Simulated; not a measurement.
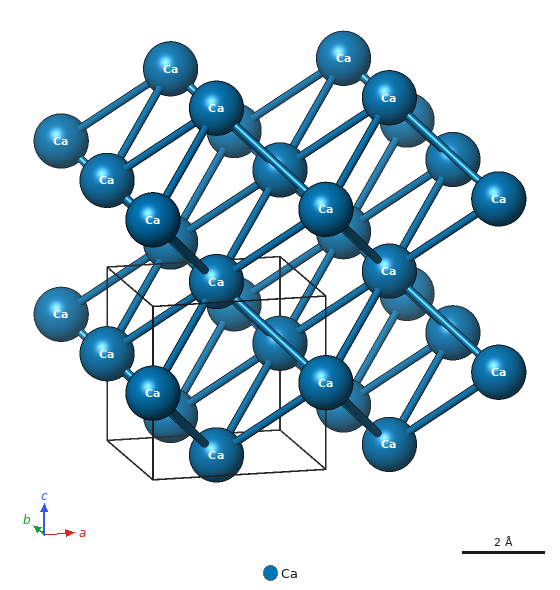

The starting point is solid Ca (set up in I4/mmm). A ball-and-stick model of the conventional cell (2 times the calculation's cell), repeated 2 × 2 × 2 with one cell outlined, seen slightly off an axis. Lengths and directions refer to the drawn axes.

Theory: DFT PBE, scalar-relativistic, plane waves, PAW. Set-up: plane-wave cutoff 420 eV; occupations gaussian; smearing width 0.1 eV. The k-mesh is chosen for each cell (14×14×14, 22×22×22). Spin polarisation is switched on in some of the runs only.

Now this is done to it. Every calcium atom is replaced by nickel, which gives Ni. Cell and atoms are relaxed again (to zero pressure within 0.1 GPa, forces under 0.01 eV/Å).

**Predict the response.**

The volume per atom goes from 42.13 to 11.01 Å³. The absolute magnetisation per cell goes from 0.00 to 0.69 μB (net moment 0.00 and 0.61 μB). The drawn cell changes as follows: a = b 4.391 → 2.949 Å (−32.8 %), c 4.370 → 2.532 Å (−42.1 %); the volume changes by −73.9 %. The space group stays I4/mmm (No. 139).

The changed structure in the same view:

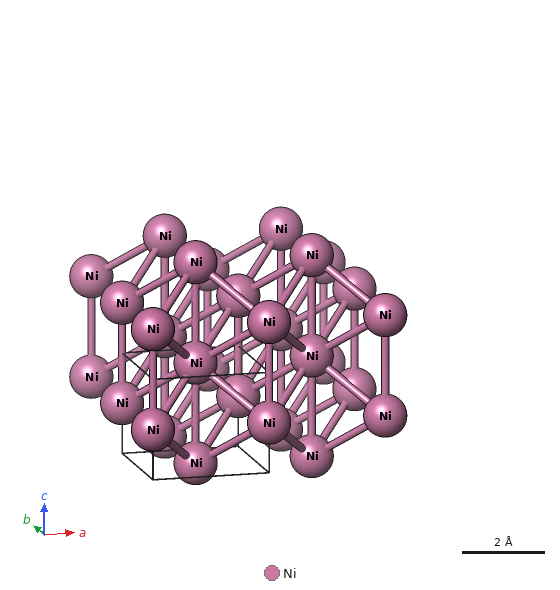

Cost: of two of the runs behind this (PBE cell relaxation), the shorter took 5.8 s of wall time and the longer 1.9 min, on 1 to 4 threads of Arm Neoverse V1 (where recorded). Some hosts were shared with other jobs. The program was a development build.
